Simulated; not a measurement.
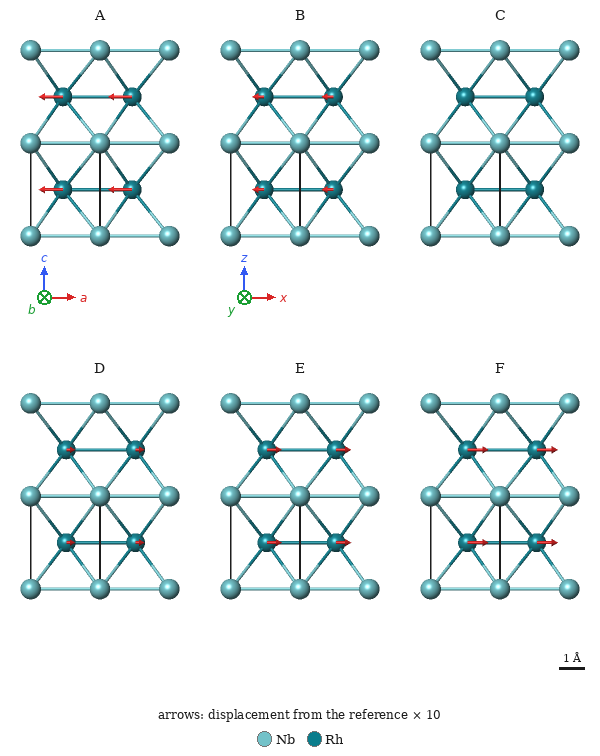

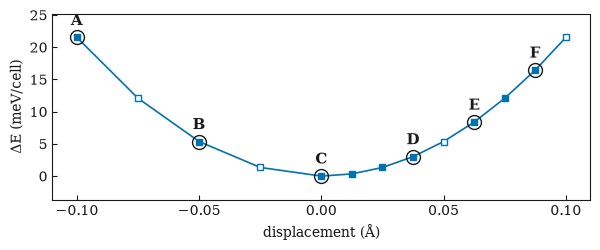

Energy scan for crystalline NbRh (P4/mmm), in which the whole Rh sublattice is shifted rigidly, along Cartesian [1 0 0], all else fixed. The lettered frames are marked on the plot. Hollow markers are points alike by symmetry, not computed again. The picture is a ball-and-stick view of the cell of the calculation, repeated 2 × 3 × 2 with one cell outlined, seen along the b axis. Red arrows: displacements from the reference.

All numbers below come from an electronic-structure code, DFT PBEsol, scalar-relativistic, plane waves, PAW. (plane-wave cutoff 420 eV; k-point mesh 16 × 16 × 12; occupations gaussian; smearing width 0.15 eV; no spin polarisation). Energies (free energies at the smearing named) are counted from the cell as listed in its source, which wasn't relaxed.

Describe the profile.

The lowest computed point lies at the displacement 0.00 Å (0.0 meV/cell). The end points stand at 21.5 meV/cell (−0.10 Å) and 21.5 meV/cell (0.10 Å). The curvature at zero is about 4.3 eV/Å² per cell. The well is symmetric. At the highest point the shortest interatomic distance is 2.72 Å, against 2.77 Å in the reference. The distortion takes the space group from P4/mmm to Pmm2.

The computed points:

```csv
displacement (Å),ΔE (meV/cell)
−0.1000,21.5
−0.0750,12.1
−0.0500,5.4
−0.0250,1.3
0.0000,0.0
0.0125,0.3
0.0250,1.3
0.0375,3.0
0.0500,5.4
0.0625,8.4
0.0750,12.1
0.0875,16.4
0.1000,21.5
```

Points that are alike by symmetry were computed once.

Timing: 9 of the runs behind this (PBEsol single point; inputs of 2 atoms) needed 7.9 to 26 s of wall time each (median 19 s), on one thread of Arm Neoverse V2 or Intel Xeon Platinum 8488C (Sapphire Rapids). Launch command: `dft run input.yaml --threads 1 --pin off --max-ram 2560MiB --backend cpu --events-out ev --progress --plain --runs-dir out`. The hosts were shared, so the times are rough. The program was a development build.
